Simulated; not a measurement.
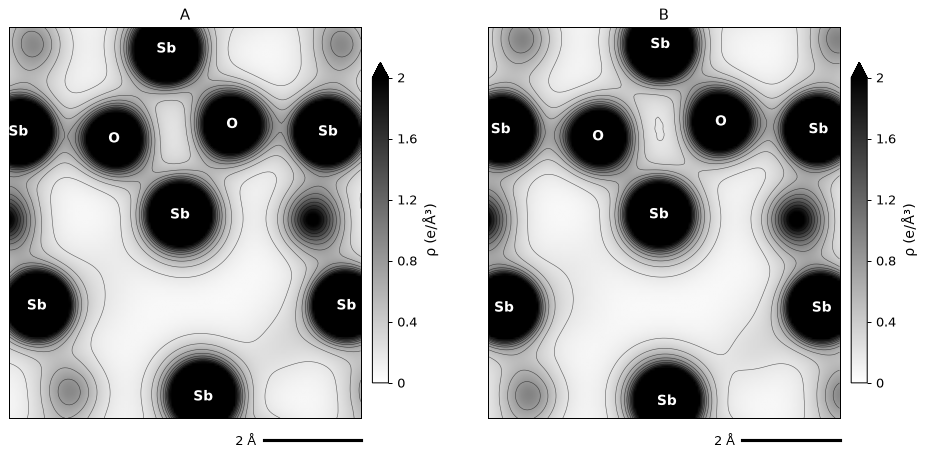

SbO₂. The valence electron density of two cells that differ in size and shape, on the (101) plane of each (indices in the axes of the calculation cell), at one length scale and on one colour scale: B has 12.8 Å³ an atom and A 12.4.

Theory: DFT LDA, scalar-relativistic, plane waves, PAW.

Core electrons are frozen (PAW), and the valence fields are smoothed inside the atomic spheres.

The larger cell:

```
CELL_PARAMETERS angstrom
6.06969 -2.41392 -0.23459
6.06969 2.41392 -0.23459
-1.56770 0.00000 5.30792
ATOMIC_POSITIONS crystal
Sb 0.00000 0.50000 0.50000
Sb 0.50000 0.00000 0.00000
Sb 0.72306 0.27694 0.75000
Sb 0.27694 0.72306 0.25000
O 0.12967 0.24649 0.16578
O 0.75351 0.87033 0.33422
O 0.87033 0.75351 0.83422
O 0.24649 0.12967 0.66578
O 0.68095 0.50606 0.46830
O 0.49394 0.31905 0.03170
O 0.31905 0.49394 0.53170
O 0.50606 0.68095 0.96830
```

The smaller cell: a = 6.370 Å, b = 6.370 Å, c = 5.339 Å, α = 101.57°, β = 101.57°, γ = 44.54°.

Q: What changes from the larger cell to the smaller?

A: From the larger cell to the smaller, one Sb–O contact goes from 2.01 to 1.98 Å, and the density at its midpoint from 0.77 to 0.82 e/Å³; the pressure goes from −7 to 1.1 GPa; the Kohn–Sham gap goes from 2.2 eV to 2.4 eV.

Run times: two timed runs behind this (LDA single point; inputs of 12 atoms) took 14 s of wall time each, on 4 threads of Intel Xeon Platinum 8259CL (Skylake/Cascade Lake). Launch command: `dft run input.yaml --threads 4 --pin off --max-ram 8192MiB --backend cpu --events-out ev --progress --plain --runs-dir out`. The hosts were shared, so the times are rough. The program was a development build.
